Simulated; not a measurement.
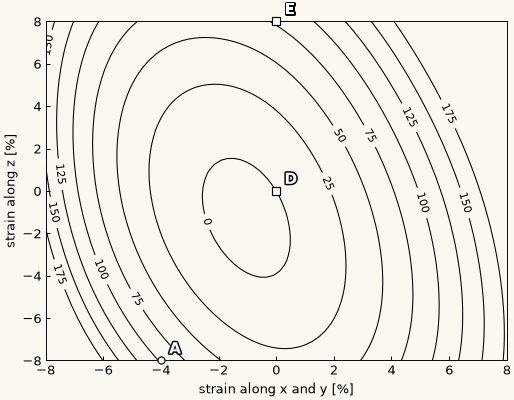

Li2HfN2 (P-3m1, No. 164; 5 atoms in the cell). 
- The cell is strained homogeneously, by one strain along x and y and another along z, with fractional coordinates fixed (x along [1 0 0], z along [0 0 1] of the conventional cell).
- The first coordinate is: strain along x and y; the second: strain along z.
- The grid has 5 × 5 points.
- Energies are in meV/atom, from the lowest grid point.
- The reference cell is the one listed in the database, not relaxed at this level.
- Computed with DFT LDA, scalar-relativistic, plane waves, PAW. Settings: cutoff 420 eV, k-mesh 9×9×6 in the order of the run's cell vectors, gaussian smearing 0.05 eV, no spin polarisation.

The picture shows contour lines labelled in meV/atom (none above 175), lettered points. Between grid points the surface is interpolated.

> Rank the lettered points by energy, lowest first.

D (0 meV/atom), E (78 meV/atom), A (97 meV/atom).
